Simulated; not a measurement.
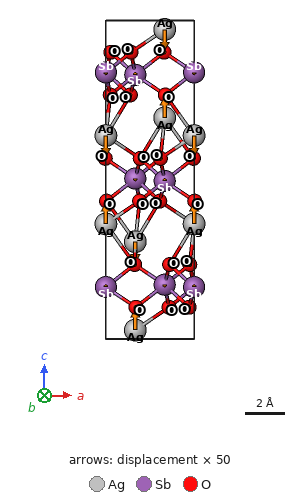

This is a relaxation of solid AgSbO3 (built on the database type) (coarse preliminary run). The starting structure is drawn; orange arrows show the displacements (the part carried along by the change of the cell is left out), 50 times their true length.

Style: ball-and-stick. Shown: the conventional cell (3 times the calculation's cell), along the b axis. Lengths and directions refer to the drawn axes.

Case: structure listed in a database for this formula (R-3, No. 148).

These are results of an electronic-structure code, DFT PBE, scalar-relativistic, plane waves, PAW, not measurements.

The input:
```yaml
crystal:
  lattice:
    - [2.6711069402, 1.542164311, 5.5687972958]
    - [-2.6711069402, 1.542164311, 5.5687972958]
    - [0.0, -3.0843286219, 5.5687972958]
  atoms:
    - { symbol: Ag, position: [0.6387747, 0.6387747, 0.6387747] }
    - { symbol: Ag, position: [0.3612253, 0.3612253, 0.3612253] }
    - { symbol: Sb, position: [0.83714144, 0.83714144, 0.83714144] }
    - { symbol: Sb, position: [0.16285856, 0.16285856, 0.16285856] }
    - { symbol: O, position: [0.18504996, 0.95583413, 0.56017182] }
    - { symbol: O, position: [0.43982818, 0.81495004, 0.04416587] }
    - { symbol: O, position: [0.04416587, 0.43982818, 0.81495004] }
    - { symbol: O, position: [0.95583413, 0.56017182, 0.18504996] }
    - { symbol: O, position: [0.56017182, 0.18504996, 0.95583413] }
    - { symbol: O, position: [0.81495004, 0.04416587, 0.43982818] }
basis:
  ecutwfc: 420
kpoints:
  mp_grid: { grid: [6, 6, 6] }
hamiltonian:
  xc: pbe
scf:
  occupations: { method: gaussian, width: 0.1 }
  lower_state_search: "off"
output:
  forces: true
  stress: true
  eigenvalues: true
relax:
  adjacent_minimum: "off"
  f_tol: 0.04
  max_steps: 70
  cell: { stress_tol: 0.4 }
```

Command:
```bash
dft run input.yaml --threads 1 --pin off --max-ram 2560MiB --backend cpu --events-out ev --progress --plain --runs-dir out
```

Atoms of which element are displaced furthest, and by how much?

Answer. Silver: up to 0.023 Å, against 0.003 Å for antimony.

What did the optimiser do to the structure, and how much energy did it gain?

Answer. After 3 accepted moves (4 points after the start) the energy has fallen by 13.4 meV per atom. The largest force component goes from 0.42 to 0.017 eV/Å. Pressure: 6.68 GPa at the start and 0.31 GPa at the end. The SCF was repeated once at an unchanged geometry on a basis and grid sized afresh for the cell, which shifted the energy by 2.8 meV per atom at most. The largest moves relative to the cell, 0.023 Å, are those of Ag1 and Ag2. Ag2 goes along +c. Largest moves by element: Ag 0.023 Å, Sb 0.003 Å, O 0.002 Å. The drawn cell changes as follows: a = b 5.342 → 5.419 Å (+1.4 %), c 16.706 → 16.983 Å (+1.7 %); the volume changes by +4.6 %. Some distances before and after: Ag1–O10 2.683 → 2.745 Å, Sb3–O5 1.992 → 2.022 Å, Sb3–O10 2.014 → 2.044 Å, Ag1–O5 2.383 → 2.406 Å. The space group stays R-3 (No. 148). The run took 82 s on 1 thread of Oxide Virtual Turin-like Processor (Zen 5), with other jobs on the host, peak memory 0.64 GiB.
